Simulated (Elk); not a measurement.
A periodic structure is given below.

```
Ag Cl
1.0
     3.46797    0.00000    0.00000
     0.00000    3.46797    0.00000
     0.00000    0.00000    3.46797
Ag Cl
1 1
Cartesian
  0.0000 0.0000 0.0000
  1.7340 1.7340 1.7340
```

Say what kind of structure these coordinates give.

The formula is AgCl. The symmetry is that of Pm-3m (No. 221), on a primitive cubic lattice. Type of structure: caesium chloride (CsCl, B2) type. The cell has 2 atoms, namely 1 Ag, 1 Cl. Ag is linked to eight Cl in a cubic arrangement at 3.00 Å. The neighbours of Cl are eight Ag in a cubic arrangement at 3.00 Å. The bonds build a three-dimensional framework.

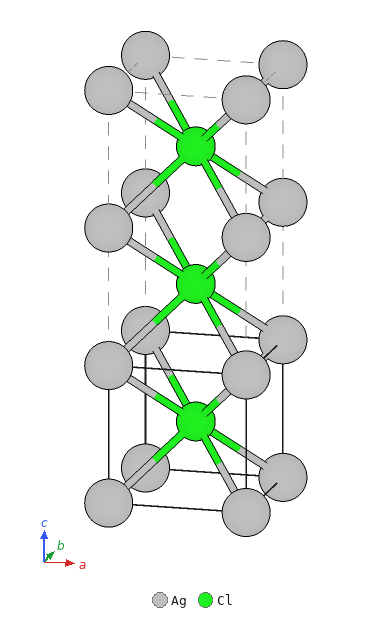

Crystal structure, ball-and-stick style, seen slightly off an axis. The solid frame is a single conventional unit cell within a 1×1×3 block. Colours: silver light grey, chlorine green.

Starting structure: a structure listed in the Materials Project. The cell was then strained or its atoms displaced on purpose. An electronic-structure calculation with Elk was run on it.

Cost: the Elk run behind this (2 atoms in its input) took 21 s (wall time) on one thread (processor not recorded).
